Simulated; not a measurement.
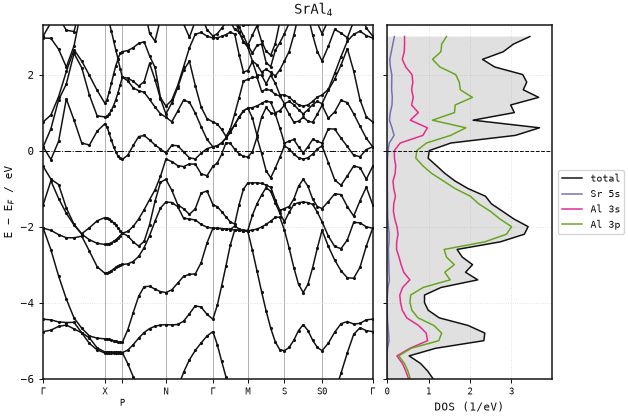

Band structure and density of states of SrAl₄, space group I4/mmm, 5 atoms in the cell. Computed with an electronic-structure code: DFT, PBE, all-electron LAPW, scalar-relativistic, no spin polarisation, 7×7×9 k mesh. Energies are counted from the Fermi level. The path runs straight from each named point to the next. The partial curves are projected on atomic shells.

A metal: 2 bands cross the Fermi level along this path. The last band that the electron count would fill rises to 0.35 eV above the Fermi level between M and S, leaving holes there, and the next band dips to 0.24 eV below it between Γ and X, holding electrons: an overlap of 0.59 eV. Bands cross the Fermi level on every line of the path. At Γ the nearest levels lie 0.42 eV below and 0.10 eV above the Fermi level.

The atoms aren't at rest in this cell (largest force 2.5 eV/Å), so the relaxed material can differ.

Cost: the run behind this (5 atoms in its input) took 61 s of wall time on 2 threads (processor not recorded). The program was a development build.
